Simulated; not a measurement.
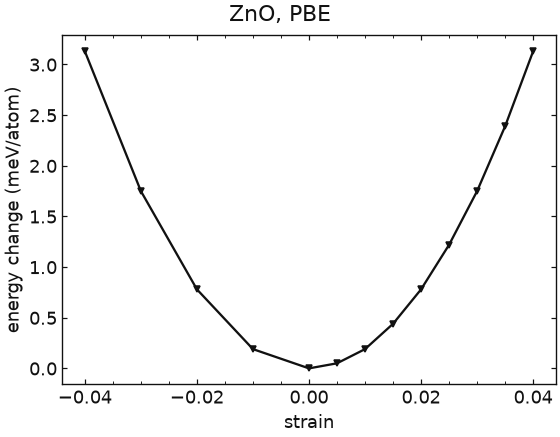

The plot gives the computed energy change against strain for ZnO, space group P6_3mc (No. 186).

The given structure:
```xyz
4
Lattice="3.2795 0.0000 0.0000 -1.6397 2.8401 0.0000 0.0000 0.0000 5.2931" Properties=species:S:1:pos:R:3 pbc="T T T"
Zn    0.0000    1.8934    0.0080
Zn    1.6397    0.9467    2.6545
O     0.0000    1.8934    2.0146
O     1.6397    0.9467    4.6611
```

Computed with an electronic-structure code: homogeneous strain of a crystal along one Voigt pattern with engineering shear, fractional coordinates fixed, by plane-wave density functional theory with PAW datasets, free energies less that of the undisturbed cell, pressure positive in compression; scalar-relativistic. Level: PBE, no spin polarisation.

wave cutoff 420 eV; k mesh 12×12×6; occupations Gaussian; smearing width 0.05 eV; k shift (0, 0, 0) (mesh steps); start relaxed; strain pattern (0, 0, 0, 1, 0, 0) (xx yy zz yz xz xy with engineering shear).

The points at strain −0.03, −0.01, 0.02 and 0.04 follow from computed ones by symmetry.

From this curve and the settings, what does the calculation give for the tensile stress summed over the strain pattern, pressure and gap on the k mesh at the same points?

The tensile stress summed over the strain pattern rises from −2.027 GPa at strain −0.040 to 2.027 GPa at 0.040, and changes sign near 0.000. The pressure goes from 0.078 GPa at strain −0.040 to 0.078 GPa at 0.040, not monotonically, with a low of 0.015 GPa at 0.000. The gap on the k mesh stays open and runs from 0.714 eV at strain −0.040 to 0.714 eV at 0.040, with its largest value, 0.744 eV, at 0.000.

| strain | tensile stress summed over the strain pattern (GPa) | pressure (GPa) | gap on the k mesh (eV) |
| --- | --- | --- | --- |
| −0.040 | −2.027 | 0.078 | 0.714 |
| −0.030 | −1.521 | 0.050 | 0.726 |
| −0.020 | −1.014 | 0.030 | 0.735 |
| −0.010 | −0.507 | 0.019 | 0.742 |
| 0.000 | 0.000 | 0.015 | 0.744 |
| 0.005 | 0.253 | 0.016 | 0.743 |
| 0.010 | 0.507 | 0.019 | 0.742 |
| 0.015 | 0.761 | 0.024 | 0.739 |
| 0.020 | 1.014 | 0.030 | 0.735 |
| 0.025 | 1.267 | 0.039 | 0.731 |
| 0.030 | 1.521 | 0.050 | 0.726 |
| 0.035 | 1.774 | 0.063 | 0.720 |
| 0.040 | 2.027 | 0.078 | 0.714 |

Time and hardware: 9 of the runs behind this (PBE single point; inputs of 4 atoms) took 5.9 to 20 s of wall time each (median 17 s), on one thread of Intel Xeon Platinum 8488C (Sapphire Rapids). Launch command: `dft run input.yaml --threads 1 --pin off --max-ram 2560MiB --backend cpu --events-out ev --progress --plain --runs-dir out`. The hosts were shared, so the times are rough. The program was a development build.
